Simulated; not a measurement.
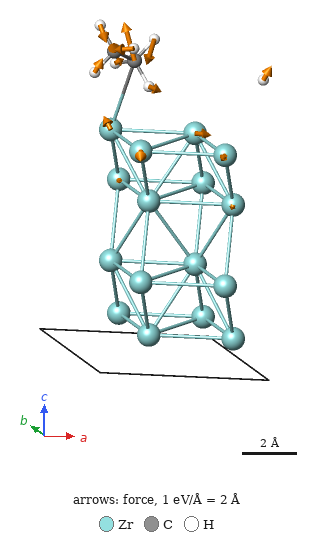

Starting geometry of a slab of composition Zr$_{8}$H$_{3}$C (cut from the P6_3/mmc phase) with the computed forces as orange arrows. A ball-and-stick model of the cell of the calculation, outlined in the plane, without the vacuum (origin shifted), seen slightly off an axis.

Case: 1 C2H6 a cell, tilted, over a hollow Zr-Zr-Zr site. The slab is the (0 0 1) face of Zr with C2H6 on it. 8 atoms are held fixed.

All numbers below come from an electronic-structure code, DFT PBE+D3(BJ), scalar-relativistic, plane waves, PAW.

The input:
```yaml
crystal:
  lattice:
    - [6.3710095762, 0.0, 0.0]
    - [-3.1855047881, 5.5174561408, 0.0]
    - [0.0, 0.0, 28.1378285392]
  atoms:
    - { symbol: Zr, position: [0.3333333333, 0.1666666667, 0.2843147611] }
    - { symbol: Zr, position: [0.3333333333, 0.6666666667, 0.2843147611] }
    - { symbol: Zr, position: [0.8333333333, 0.1666666667, 0.2843147611] }
    - { symbol: Zr, position: [0.8333333333, 0.6666666667, 0.2843147611] }
    - { symbol: Zr, position: [0.1666666667, 0.3333333333, 0.3751193107] }
    - { symbol: Zr, position: [0.1666666667, 0.8333333333, 0.3751193107] }
    - { symbol: Zr, position: [0.6666666667, 0.3333333333, 0.3751193107] }
    - { symbol: Zr, position: [0.6666666667, 0.8333333333, 0.3751193107] }
    - { symbol: Zr, position: [0.3333333333, 0.1666666667, 0.4687381037] }
    - { symbol: Zr, position: [0.3333333333, 0.6666666667, 0.4687381037] }
    - { symbol: Zr, position: [0.8333333333, 0.1666666667, 0.4687381037] }
    - { symbol: Zr, position: [0.8333333333, 0.6666666667, 0.4687381037] }
    - { symbol: Zr, position: [0.1666666667, 0.3333333333, 0.5554903637] }
    - { symbol: Zr, position: [0.1666666667, 0.8333333333, 0.5554903637] }
    - { symbol: Zr, position: [0.6666666667, 0.3333333333, 0.5554903637] }
    - { symbol: Zr, position: [0.6666666667, 0.8333333333, 0.5554903637] }
    - { symbol: C, position: [0.0690560531, 0.4973556627, 0.6827851901] }
    - { symbol: C, position: [0.2678321588, 0.7211066111, 0.6582310565] }
    - { symbol: H, position: [-0.0846494641, 0.3957586442, 0.65793608] }
    - { symbol: H, position: [0.0035368763, 0.5517884237, 0.7144471927] }
    - { symbol: H, position: [0.1405307642, 0.3781863949, 0.6942253053] }
    - { symbol: H, position: [0.3333333333, 0.6666666667, 0.626569054] }
    - { symbol: H, position: [0.421535577, 0.8226869896, 0.6830837206] }
    - { symbol: H, position: [0.1963553488, 0.840259239, 0.6467944953] }
basis:
  ecutwfc: 420
kpoints:
  mp_grid: { grid: [4, 4, 1] }
hamiltonian:
  xc: pbe
  dispersion: d3bj
scf:
  occupations: { method: gaussian, width: 0.1 }
output:
  forces: true
  eigenvalues: true
  write_density: true
  write_potential: true
  elf: true
  volumetric_format: npy
relax:
  adjacent_minimum: "off"
  f_tol: 0.04
  max_steps: 100
  constraints: [{ sites: [0, 1, 2, 3, 4, 5, 6, 7] }]
efield:
  axis: 3
  dipole_correction: true
  ramp_width: 0.04
```

Launched with:
```bash
dft run input.yaml --threads 4 --pin off --max-ram 12288MiB --backend cpu --events-out ev --progress --plain --runs-dir out
```

### What follows when this structure is relaxed?

It isn't relaxed: the largest force vector, on C18, is 0.76 eV/Å. The final displacements have little in common with the starting forces (cosine between the two patterns 0.12). After 13 accepted moves (15 points after the start) the energy has fallen by 0.196 eV per cell of the calculation. The largest force component left free by the constraints goes from 0.71 to 0.025 eV/Å. 2 steps only repeated the SCF at the same geometry. The forces were under the threshold at step 10 (counted from 0), but the run went on from there. The largest move is that of H23, 1.69 Å within the plane. Largest moves by element: H 1.69 Å, C 1.07 Å, Zr 0.24 Å. The cell stays as it was. Among the contacts that change: Zr14–C18 3.122 → 2.864 Å, Zr10–Zr14 3.056 → 3.233 Å, Zr9–Zr14 3.056 → 3.208 Å, Zr8–Zr11 3.213 → 3.137 Å. Among the angles between lasting bonds that change: Zr14–C18–H23 132.3° → 123.8°, Zr14–C18–C17 117.7° → 122.8°, H22–C18–H23 109.1° → 105.5°. The run took 7.3 min on 4 threads of Intel(R) Xeon(R) Platinum 8488C (Sapphire Rapids), on a shared host, peak memory 3 GiB.

Limits of the set-up: the periodic images lie only 6.4 Å apart, so the values are limited by the cell's size.
